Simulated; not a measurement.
The input:

```yaml
crystal:
  lattice:
    - [4.02, 0.0, 0.0]
    - [0.0, 4.02, 0.0]
    - [0.0, 0.0, 4.02]
  atoms:
    - { symbol: Ba, position: [0.0, 0.0, 0.0] }
    - { symbol: Fe, position: [0.5, 0.5, 0.5], spin: 3.0, spin_axis: [0.0, 0.0, 3.0] }
    - { symbol: O, position: [0.5, 0.0, 0.5] }
    - { symbol: O, position: [0.0, 0.5, 0.5] }
    - { symbol: O, position: [0.5, 0.5, 0.0] }
hamiltonian:
  xc: pbe
  pseudopotentials: { kind: paw_fr }
magnetization:
  noncollinear: true
  spin_orbit: true
kpoints:
  mp_grid: { grid: [7, 7, 7] }
  band_path:
    path:
      - [[0.0, 0.0, 0.0], [0.0, 0.5, 0.0], [0.5, 0.5, 0.0], [0.0, 0.0, 0.0], [0.5, 0.5, 0.5], [0.0, 0.5, 0.0]]
      - [[0.5, 0.5, 0.0], [0.5, 0.5, 0.5]]
    npoints: 14
scf:
  occupations: { method: fermi_dirac, width: 0.05 }
  n_extra_bands: 12
output:
  forces: true
  stress: true
  eigenvalues: true
  fatbands: false
```

System: cubic perovskite-type BaFeO3, space group Pm-3m, 5 atoms in the cell.

Method: PBE, built-in PAW, non-collinear spin, ferromagnetic start, spin-orbit coupling, 7×7×7 k mesh, 420 eV cutoff, Fermi-Dirac smearing of 0.05 eV.

What does the calculation give for the electronic structure? The path is Γ–X–M–Γ–R–X|M–R.

A metal: 5 spinor bands cross the Fermi level along this path. Bands cross the Fermi level on every line of the path. At M the nearest levels lie 0.29 eV below and 1.02 eV above the Fermi level.

A cell with one magnetic atom can't hold antiferromagnetic order, which such compounds often take. Semilocal functionals often make such compounds metallic where correlation or magnetic order opens a gap, which also shifts bond lengths. The run is magnetic, so time reversal doesn't pair the spinor levels. The cell is at −6 GPa in this functional.

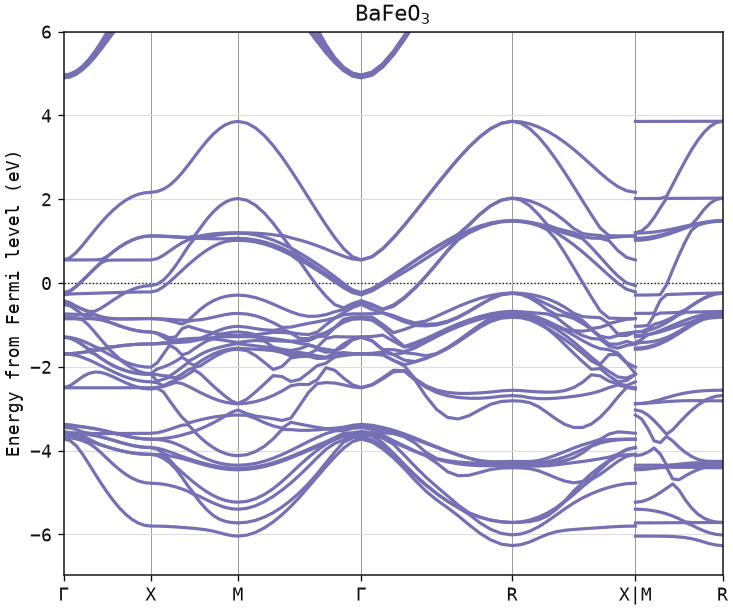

Band structure. Energies are counted from the Fermi level.

Run time: the PBE band structure with spin-orbit coupling behind this (5 atoms in its input) needed 1.8 min on 2 threads of Arm Neoverse V1, with a peak memory of 0.71 GiB. Launch command: `dft run input.yaml --threads 2 --pin off --max-ram 5632MiB --backend cpu --events-out ev --progress --plain --runs-dir out`. The host was shared, so the time is rough. The program was a development build.
